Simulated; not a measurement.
NaCuO2

```cif
data_structure
_symmetry_space_group_name_H-M 'P 1'
_symmetry_Int_Tables_number 1
_cell_length_a 6.6391
_cell_length_b 2.7814
_cell_length_c 5.9543
_cell_angle_alpha 90.000
_cell_angle_beta 121.562
_cell_angle_gamma 90.000
_cell_volume 93.69
loop_
_atom_site_label
_atom_site_type_symbol
_atom_site_fract_x
_atom_site_fract_y
_atom_site_fract_z
_atom_site_occupancy
Na1 Na 0.00000 0.00000 0.50000 1
Na2 Na 0.50000 0.50000 0.50000 1
Cu1 Cu 0.00000 0.00000 0.00000 1
Cu2 Cu 0.50000 0.50000 0.00000 1
O1 O 0.42137 0.00000 0.76927 1
O2 O 0.92137 0.50000 0.76927 1
O3 O 0.07863 0.50000 0.23073 1
O4 O 0.57863 0.00000 0.23073 1
```

Space group C2/m; changed on purpose from its base cell (strain -0.0400 x Voigt [0, 0, 1, 0, 0, 0], atoms carried along); not relaxed (largest force 0.8 eV/Å); computed pressure about 6 GPa in this cell; computed without spin polarisation; Hubbard U of 4 eV on Cu d only.

Theory: DFT PBE+U, scalar-relativistic, plane waves, PAW.

Predict the valence pseudo-density and electron localisation function between the atoms.

Answer. Na–O (2.39 Å): ρ at the midpoint is about 0.16 e/Å³; the ELF is about 0.15 at the midpoint; an ionic contact with no shared pair.

Metal or insulator at this level of theory?

Answer. It is gapped, with a Kohn–Sham gap of 0.89 eV at the computed k-points (the band edges may lie off the mesh, which would make the gap smaller).

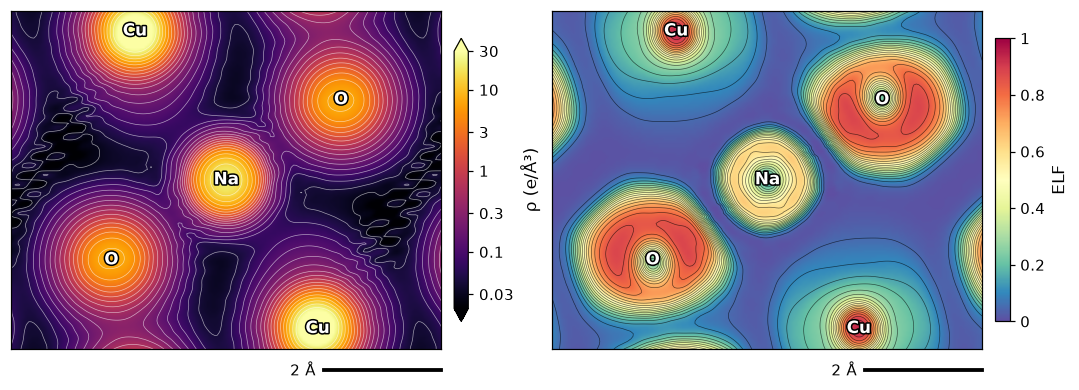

Computed valence pseudo-density and electron localisation function on the (010) plane of the conventional cell, in this order. 

The PBE+U single point behind this (4 atoms in its input) took 31 s (wall time) on one thread of Arm Neoverse V1, with a peak memory of 0.62 GiB. The command was `dft run input.yaml --threads 1 --pin off --max-ram 2560MiB --backend cpu --events-out ev --progress --plain --runs-dir out`. The host was shared, and the program was a development build.
